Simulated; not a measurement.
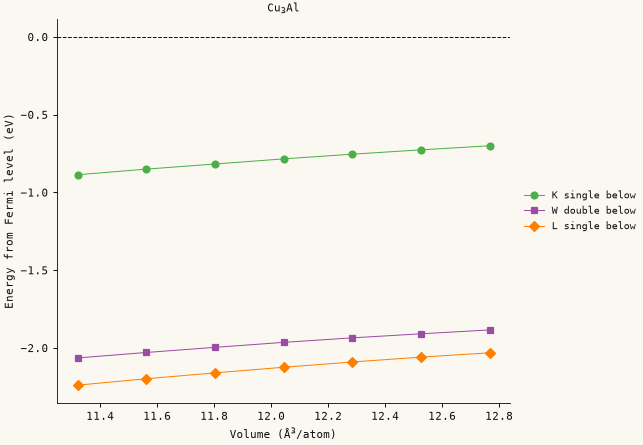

Levels at named k points against volume, from the Fermi level of each run. Each is named by its point, its degeneracy (spin aside) and its side of the Fermi level at the middle volume, where it is the nearest level on that side.

System: Cu₃Al, space group Fm-3m, 4 atoms in the primitive cell. The cell is scaled at fixed shape and fractional positions; at the middle volume, cubic a = 5.776 Å. Method: PBE, built-in PAW, no spin polarisation, no spin-orbit coupling, 8×8×8 k mesh, 420 eV cutoff, Fermi-Dirac smearing of 0.05 eV.

**How does each level move against the Fermi level from 11.32 Å³/atom to 12.77 Å³/atom?**

K single below goes from −0.89 to −0.70 eV, W double below goes from −2.06 to −1.89 eV and L single below goes from −2.24 to −2.03 eV.

**Does any of these levels cross the Fermi level?**

No: each stays on its side over the whole range; the nearest approach is 0.70 eV.

```csv
volume,K single below (eV),W double below (eV),L single below (eV)
11.32 Å³/atom,−0.89,−2.06,−2.24
11.56 Å³/atom,−0.85,−2.03,−2.20
11.80 Å³/atom,−0.82,−2.00,−2.16
12.04 Å³/atom,−0.79,−1.97,−2.12
12.28 Å³/atom,−0.76,−1.94,−2.09
12.53 Å³/atom,−0.73,−1.91,−2.06
12.77 Å³/atom,−0.70,−1.89,−2.03
```

The cell comes from a database of computed structures, and whether it is the stable form of this composition wasn't checked. The Fermi level is that of this mesh and smearing. The pressure runs from 17 to −2 GPa along the series.

Cost: 7 timed runs behind this (PBE single point; inputs of 4 atoms) took 1.1 to 1.7 s of wall time each (median 1.1 s), on 2 threads of Arm Neoverse V2. Launch command: `dft run input.yaml --threads 2 --pin off --max-ram 5120MiB --backend cpu --events-out ev --progress --plain --runs-dir out`. The hosts were shared, so the times are rough. The program was a development build.
